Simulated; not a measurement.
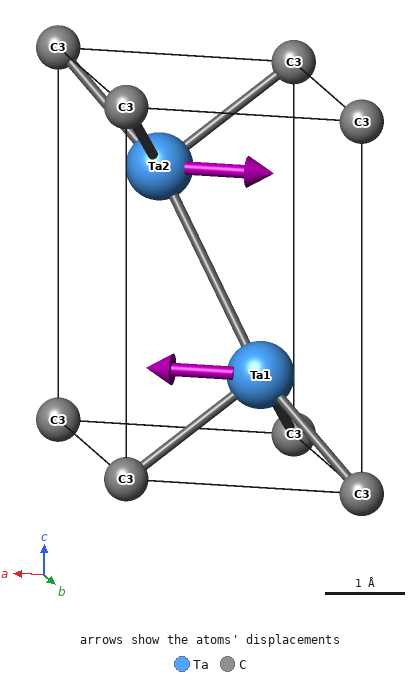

The lowest optical mode of solid Ta$_{2}$C, space group P-3m1 (No. 164), at the zone centre. The purple arrows give the relative displacements of the atoms. A ball-and-stick model of the cell of the calculation, seen from a free direction.

Computed with an electronic-structure code, DFT LDA, scalar-relativistic, plane waves, PAW.

Input file:
```yaml
crystal:
  lattice:
    - [3.0771279745, 0.0, 0.0]
    - [-1.5385639872, 2.6648709966, 0.0]
    - [0.0, 0.0, 4.8881533011]
  atoms:
    - { symbol: Ta, position: [0.3333333333, 0.6666666667, 0.2530795645] }
    - { symbol: Ta, position: [0.6666666667, 0.3333333333, 0.7469204355] }
    - { symbol: C, position: [0.0, 0.0, 0.0] }
basis:
  ecutwfc: 420
kpoints:
  mp_grid: { grid: [18, 18, 10] }
hamiltonian:
  xc: lda
scf:
  occupations: { method: fermi_dirac, width: 0.15 }
output:
  eigenvalues: true
phonons:
  method: dfpt
  eigenvectors: true
```

Launched with:
```bash
dft run input.yaml --threads 1 --pin off --max-ram 3072MiB --backend cpu --events-out ev --progress --plain --runs-dir out
```

The frequencies depend somewhat on the k-mesh and the smearing.

**Is the structure stable against all modes at this point?**

Yes: this softest mode has a real frequency, and so have all others here. That speaks for this wave vector alone: the rest of the zone isn't judged here. This is the E_g mode (doubly degenerate; one member of the set is drawn) at 130 cm⁻¹, the lowest optical level, Raman-active by symmetry. The C atoms stay at rest; atoms of one kind move against one another, with no net shift of their sublattice.

Cost: a run of the LDA phonon calculation behind this took 4.6 min (wall time) on one thread of Arm Neoverse V2, with a peak memory of 2 GiB. The host was shared, and the program was a development build.
